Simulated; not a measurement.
## A series of single points on Ti

System: Ti (I4/mmm, 1 atom in the cell).
Method: DFT r2SCAN, scalar-relativistic, plane waves, PAW, no spin polarisation.

The 5 runs differ only in the geometry, by a strain of the cell at fixed fractional positions. Against run 3, the strain is εxx = η and εyy = η. The structure derives from an entry of the Crystallography Open Database.

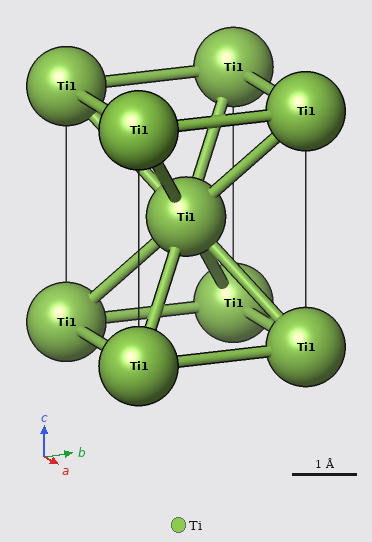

Figure 1. The structure of run 3 (ball-and-stick view of the cell 2 times as large as that of the calculation, set on its symmetry axes, seen slightly off an axis; atoms are numbered from 1 in the order of the input).

**Input of run 3**
```yaml
crystal:
  lattice:
    - [0.0, 2.03, 1.9285]
    - [2.03, 0.0, 1.9285]
    - [2.03, 2.03, 0.0]
  atoms:
    - { symbol: Ti, position: [0.0, 0.0, 0.0] }
basis:
  ecutwfc: 500
kpoints:
  mp_grid: { grid: [20, 20, 20] }
hamiltonian:
  xc: r2scan
scf:
  occupations: { method: gaussian, width: 0.15 }
output:
  forces: true
  stress: true
  eigenvalues: true
```

Command:
```bash
dft run input.yaml --threads 1 --pin off --max-ram 2560MiB --backend cpu --events-out ev --progress --plain --runs-dir out
```

Lattice vectors (Å) and fractional positions of run 3:
```
   0.000000    2.030000    1.928500
   2.030000    0.000000    1.928500
   2.030000    2.030000    0.000000
Ti  0.000000  0.000000  0.000000
```

Run 4 differs from it as follows:
```diff
-    - [0.0, 2.03, 1.9285]
-    - [2.03, 0.0, 1.9285]
-    - [2.03, 2.03, 0.0]
+    - [0.0, 2.08075, 1.9285]
+    - [2.08075, 0.0, 1.9285]
+    - [2.08075, 2.08075, 0.0]
```

**Results, with one run withheld**

| run | strain parameter η (%) | free energy per atom, from the lowest run given (meV) | pressure (GPa) |
| --- | --- | --- | --- |
| 1 | −5.0000 | 225.57 | 28.76 |
| 2 | −2.5000 | 112.20 | 19.32 |
| 3 | 0.0000 | 39.69 | 11.32 |
| 4 | 2.5000 | ? | ? |
| 5 | 5.0000 | 0.00 | −1.12 |

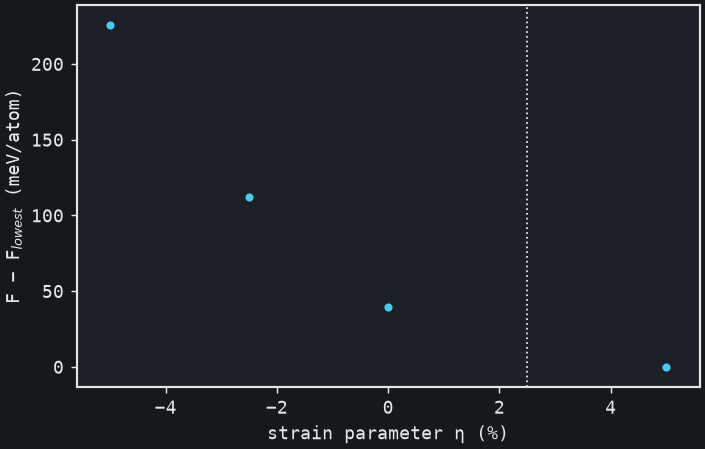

Figure 2. Free energy per atom of the runs given; the dotted line marks run 4.

Estimate the energy of run 4 from the others.

A quadratic polynomial in the coordinate, fitted to the 4 runs given, misses them by at most 1.25 meV per atom. With x = η + 0.6250, it reads F = 53.962 − 26.188 x + 2.9552 x² (meV per atom). At run 4 it gives 0.98 meV per atom, and the run itself gives 3.72. The fit has its minimum at η = 3.8058 %.

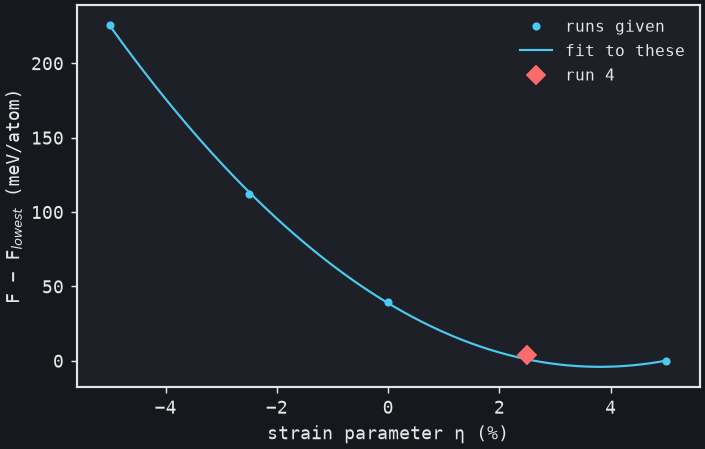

Figure 3. The fit and the withheld run.

**Output, shortened to warnings, some set-up lines, iterations and results (run 4)**
```
Basis set: ecut = 500 eV, 411 PW (Γ), exchange–correlation on 96×96×96 points (64 copies of the dense FFT grid, shifted against one another)
Symmetry: 16 space group operations
k-points: 641 of 8000
Initial density: superposition of atomic densities (neutral atoms: chi_scale 0, normalization atom), corrected by the library's trained network
[...]
SCF iter   1: F=—  HF=-2504.267271 eV  |F-HF|=—  |Δ(HF+E_count)|=         —  Δρ=1.50e-2  dr2=3.35e-2  dr2_τ=8.99e-3  ethr=1.77e-3  ⟨swp⟩=4.5  Hψ=34074  notcnv=0
SCF iter   2: F=—  HF=-2504.291317 eV  |F-HF|=—  |Δ(HF+E_count)|=   2.40e-2  Δρ=4.65e-3  dr2=2.19e-3  dr2_τ=7.39e-4  ethr=2.79e-4  ⟨swp⟩=2.8  Hψ=17396  notcnv=0  defer=11
SCF iter   3: F=—  HF=-2504.291090 eV  |F-HF|=—  |Δ(HF+E_count)|=   2.27e-4  Δρ=1.85e-3  dr2=1.87e-4  dr2_τ=6.78e-5  ethr=1.83e-5  ⟨swp⟩=2.9  Hψ=10503  notcnv=0  defer=11
SCF iter   4: F=—  HF=-2504.291547 eV  |F-HF|=—  |Δ(HF+E_count)|=   4.58e-4  Δρ=1.78e-4  dr2=2.29e-6  dr2_τ=4.86e-7  ethr=1.56e-6  ⟨swp⟩=2.0  Hψ=10128  notcnv=0  defer=11
SCF iter   5: F=—  HF=-2504.291555 eV  |F-HF|=—  |Δ(HF+E_count)|=   7.79e-6  Δρ=3.45e-5  dr2=9.32e-8  dr2_τ=9.21e-9  ethr=1.90e-8  ⟨swp⟩=2.5  Hψ=9918  notcnv=0  defer=11
SCF iter   6: F=-2504.291555 eV  HF=-2504.291555 eV  |F-HF|=3.91e-9  |Δ(HF+E_count)|=   1.91e-7  Δρ=4.37e-6  dr2=1.26e-9  dr2_τ=2.49e-10  ethr=7.76e-10  ⟨swp⟩=2.1  Hψ=23176  …
SCF 1 converged in 6 iterations: F = -2504.291555 eV  dr2 = 1.26e-9
SCF converged after 6 iterations
Free energy (F): -2504.291555 eV
Harris-Foulkes:  -2504.291555 eV  (|F-HF|=3.91e-9)
Internal energy: -2504.273291 eV  (E = F + TS)
E sigma→0 (E₀):  -2504.282423 eV
Entropy (-TS):   -0.018264 eV (-18.264 meV/atom)
Fermi energy:    13.870263 eV
--- Per-component energies (eV) ---
  E_band       = -162.397196
  E_kinetic    = 273.572779
  E_local      = -788.035653  (includes V_loc(G=0)·N_el)
  E_nonlocal   = 7.461416
  E_hartree    = 324.514420
  E_xc         = -93.119532
  E_vxc        = -133.165317  (∫ρ·V_xc dr)
  E_paw        = -1056.924711  (= ΣΔE_a)
  E_vpaw       = -180.439210  (= ΣTr[D̂ρ^β])
  E_aug_tail   = 0.000093  (compensation charges beyond the density's cutoff)
  E_vtau       = 9.180710  (kinetic-family band-sum trace: ∫τ·v_τ [+ j·A + Jᵃ·Aᵃ] dr)
  E_ewald      = -1171.488645
  E_core_change = -0.253457  (= ΣΔE_core)
  E_smearing   = -0.018264  (= −TS)
  E_closure    = 0.000000  (closes the sum)
  Σ components = -2504.291555   (vs F -2504.291555, Δ=0.00e0)
--- Forces (eV/Å), atoms counted from 1 ---
  atom   1  Ti    -0.00000000     0.00000000    -0.00000000
  max |Σ_I F_I| component: 2.47e-32 eV/Å
--- Stress (GPa, compression-positive) ---
        3.758818       0.000000       0.000000
        0.000000       3.758818       0.000000
        0.000000       0.000000       6.146220
  P = ⅓ Tr σ = 4.5546 GPa (45.546 kbar)
```

Run times: 5 timed runs behind this (r2SCAN single point) needed 10 to 28 s of wall time each (median 26 s), on one thread of Intel Xeon at 2.5 GHz (Skylake/Cascade Lake). The hosts were shared, and the program was a development build.
